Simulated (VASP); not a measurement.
Input

```
PREC     = Accurate       # precision mode
ENCUT    = 520            # plane-wave cutoff, eV
EDIFF    = 1E-6           # SCF threshold, eV
ISMEAR   = 0              # smearing method
SIGMA    = 0.025          # smearing width, eV
LREAL    = False          # projectors in reciprocal space
LASPH    = True           # aspherical terms in the spheres
NELM     = 100            # most SCF steps
ALGO     = Normal         # electronic algorithm
ISIF     = 2              # what is computed and relaxed
LWAVE    = False          # write WAVECAR
LCHARG   = True           # write CHGCAR
GGA      = PE             # functional
LELF     = True           # ELF
LVHAR    = True         
NBANDS   = 23             # bands
```

Run with:

```sh
cat potpaw_PBE.64/Tl_d/POTCAR potpaw_PBE.64/S/POTCAR > POTCAR
mpirun -np 1 vasp_std > vasp.out
```

Below, planes, directions and counts refer to the conventional cell (a = 4.05 Å, b = 4.05 Å, c = 6.06 Å, α = 90.00°, β = 90.00°, γ = 120.00°).

Space group P1; not relaxed (largest force 0.6 eV/Å); computed pressure about 5 GPa in this cell.

The calculation used Kohn-Sham DFT of a periodic cell, PBE, VASP PAW PBE potentials, recommended (VASP 6.6.1).

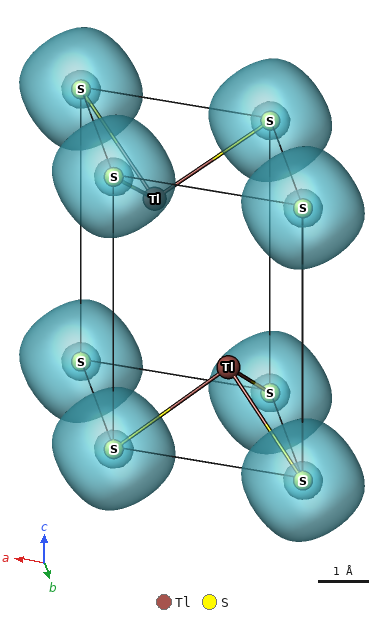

Tl2S. Isosurface of the electron localisation function at 0.65 (cyan), seen at an oblique angle. Core shells and regions of very low density are left out. Sticks mark near contacts.

In a PAW calculation such maps are meaningful between the atoms, not at the nuclei.

**Identify the bonds, lone pairs and shells in this picture.**

At this value the surface marks out one region wrapped around S (its valence shell), counted in one cell of 3 atoms. Any copies at cell faces, edges or corners count once. Profiles from the grid: Tl–S (2.78 Å): the ELF peaks at about 0.85 in the valence shell of S, 0.8 Å from its nucleus, and drops to about 0.20 between the two atoms. Tl–S (2.82 Å): the ELF peaks at about 0.85 in the valence shell of S, 0.8 Å from its nucleus, and drops to about 0.20 between the two atoms.

Timing: the PBE single point behind this (3 atoms in its input) took 68 s (wall time) on one MPI rank of Intel Xeon Platinum 8559C (Emerald Rapids). The host was shared with other jobs, which can slow a run.
